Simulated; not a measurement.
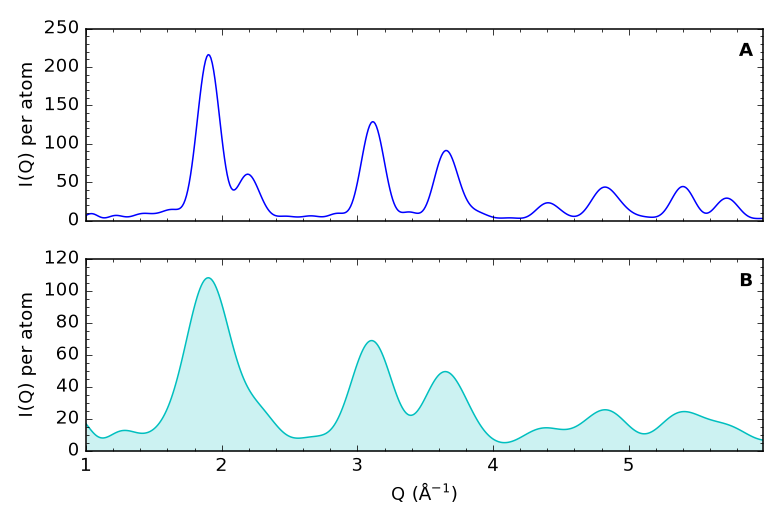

X-ray scattering of spheres cut from the crystal structure of Li2S (Fm-3m, a = 5.700 Å, b = 5.700 Å, c = 5.700 Å, α = 90.00°, β = 90.00°, γ = 90.00°), calculated atom by atom with the Debye equation (B = 0.5 Å², no relaxation of the surface). It is based on coordinates from a relaxation with DFT, PAW plane waves, r2scan.

**The spheres are 20 and 36 Å across. Which curve is which?**

curve A: 36 Å (1553 atoms); curve B: 20 Å (259 atoms). Peak widths go roughly as 2π/D, so the largest sphere has the sharpest peaks.

**Index the main peaks of the largest sphere.**

Q ≈ 1.90 Å⁻¹: 111; Q ≈ 2.19 Å⁻¹: 200; Q ≈ 3.11 Å⁻¹: 220; Q ≈ 3.65 Å⁻¹: 311; Q ≈ 4.41 Å⁻¹: 400; Q ≈ 4.82 Å⁻¹: 331.

The run behind this (3 atoms in its input) needed 9.4 s (wall time) on 2 threads (processor not recorded). The program was a development build.
